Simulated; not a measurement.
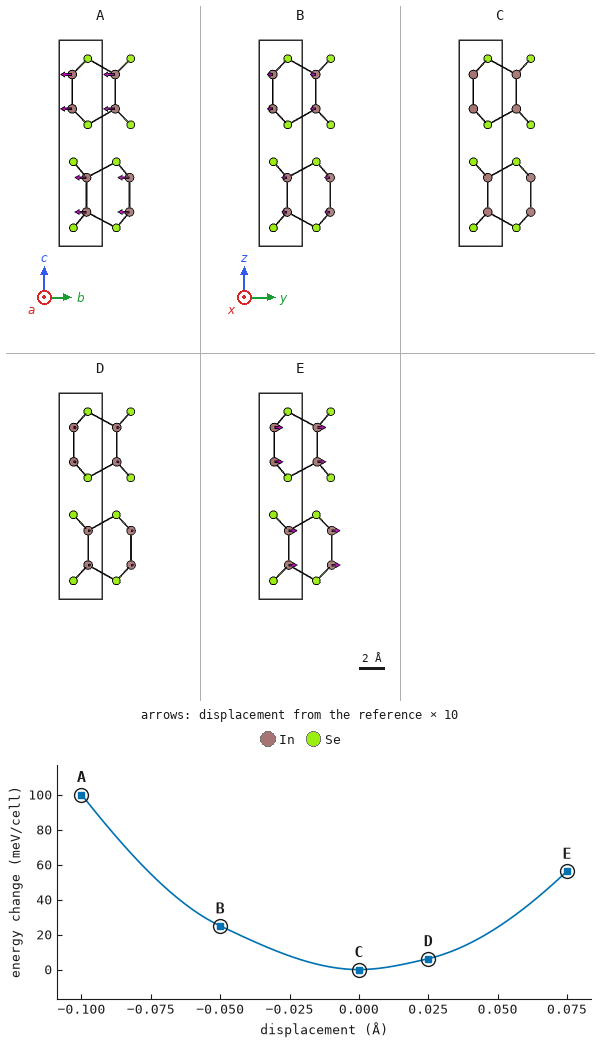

A scan of crystalline InSe (P6_3/mmc): the whole In sublattice is shifted rigidly, along Cartesian [0 1 0], all else fixed. The lettered frames are marked on the plot. The picture is a ball-and-stick view of the cell of the calculation, repeated 2 × 2 × 1 with one cell outlined, seen along the a axis. Purple arrows: displacements from the reference.

These are results of an electronic-structure code, DFT PBE+D3(BJ), scalar-relativistic, plane waves, PAW, not measurements. Settings: plane-wave cutoff 420 eV; k-point mesh 12 × 12 × 2; occupations gaussian; smearing width 0.03 eV; no spin polarisation. Energies (free energies at the smearing named) are counted from the relaxed crystal.

> What does the scan show?

Of the computed points the lowest is at the displacement 0.00 Å, 0.0 meV/cell. At the ends of the scan the energy is 100.1 meV/cell (−0.10 Å) and 56.3 meV/cell (0.075 Å). The curvature at zero is about 20 eV/Å² per cell. At the highest point the shortest interatomic distance is 2.57 Å, against 2.66 Å in the reference. The distortion takes the space group from P6_3/mmc to Amm2.

Run times: 5 of the runs behind this (PBE+D3(BJ) single point; inputs of 8 atoms) took 18 s to 1.8 min of wall time each (median 79 s), on 2 threads of AMD EPYC 7R43 (Zen 3). The hosts were shared with other jobs. The program was a development build.
